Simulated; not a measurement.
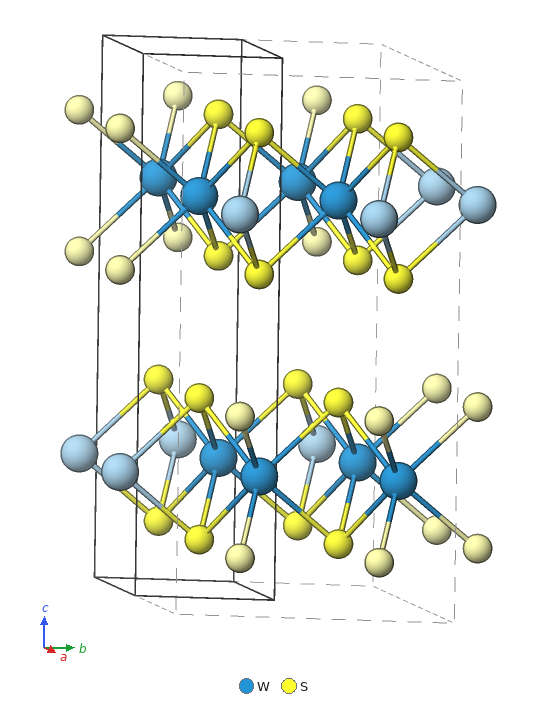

Crystal structure, ball-and-stick style, seen slightly off an axis. One conventional unit cell is drawn solid; the view covers 2×2×1 cells. Atoms just outside the outline that bond to atoms inside are added, in fainter colours.

WS2, space group P-1 (No. 2), a = 3.15 Å, b = 3.15 Å, c = 12.16 Å, α = 88.51°, β = 87.03°, γ = 60.00°.

The calculation used an electronic-structure code, DFT PBE+D3(BJ), scalar-relativistic, plane waves, PAW, with E_cut = 420 eV, k-points about 0.23 Å⁻¹ apart, Gaussian smearing of 0.05 eV, no spin polarisation.

> Does it come out as a metal, or with a gap?

A semiconductor at this level, with a gap of 0.93 eV on the k-mesh (the true edges may lie between mesh points, so the gap can be somewhat smaller).

> Give the pressure and its sign.

The computed pressure is 0.2 GPa (compressed: it would expand).

Provenance: a structure as deposited in the Crystallography Open Database. The cell was then strained or its atoms displaced on purpose. It was the input of a calculation with the program.

Cost: a run of the PBE+D3(BJ) single point behind this (6 atoms in its input) took 14 s of wall time on 2 threads of Arm Neoverse V2, with a peak memory of 0.62 GiB. The host was shared with other jobs. The program was a development build.
